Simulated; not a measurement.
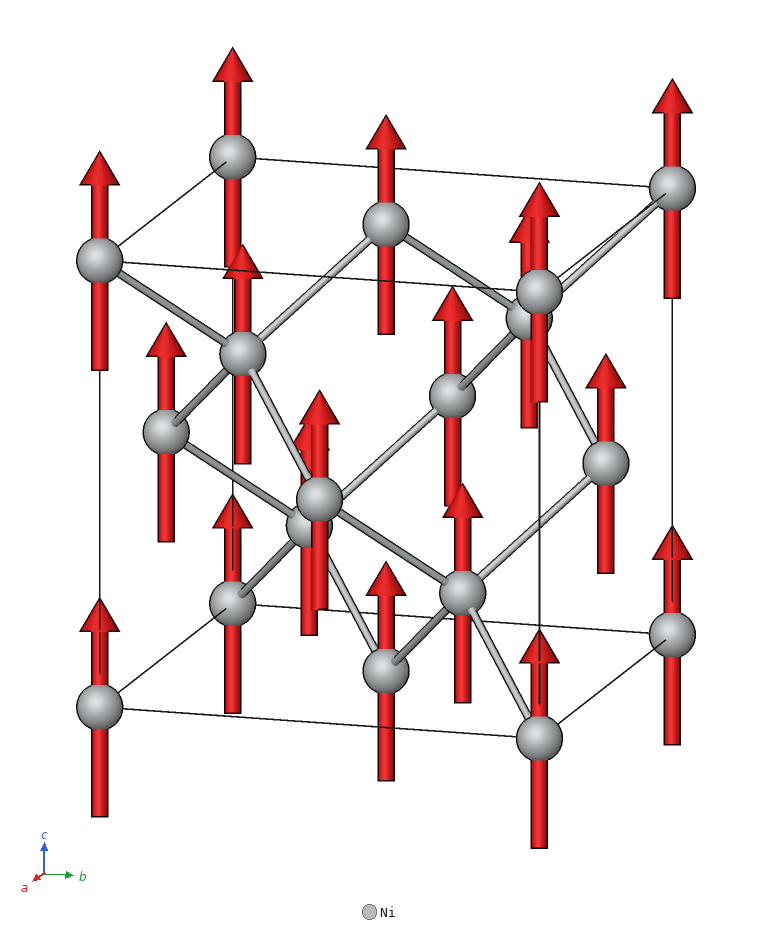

We look at a ball-and-stick model of the crystal slightly off an axis. Thin lines show the simulation cell, with boundary atoms drawn in all their periodic places. Arrows are the site magnetic moments above 0.25 μB; longer means larger, and red and blue are up and down (without spin-orbit coupling the axis itself is arbitrary).

This is the state reached for Ni. Electronic-structure method: unnamed code, DFT PBEsol, scalar-relativistic, plane waves, PAW. Parameters: E_cut = 420 eV, k-mesh 6×6×6, Gaussian smearing of 0.1 eV, collinear spins.

> Classify the order and state the moments.

Ferromagnetic (within this cell). Site moments: 8 Ni +0.8 μB. The net spin moment of the whole cell is 6.5 μB, including what lies between the atoms and on sites without an arrow.

Source of the structure: a structure listed in the Materials Project, with elements exchanged, so it need not be a known form of the compound. This is the structure after a relaxation with DFT PBEsol, scalar-relativistic, plane waves, PAW.

Cost: the PBEsol cell relaxation behind this (8 atoms in its input) took 62 s (wall time) on one thread of Intel Xeon 6975P-C (Granite Rapids), with a peak memory of 0.71 GiB. The host was shared with other jobs. The program was a development build.
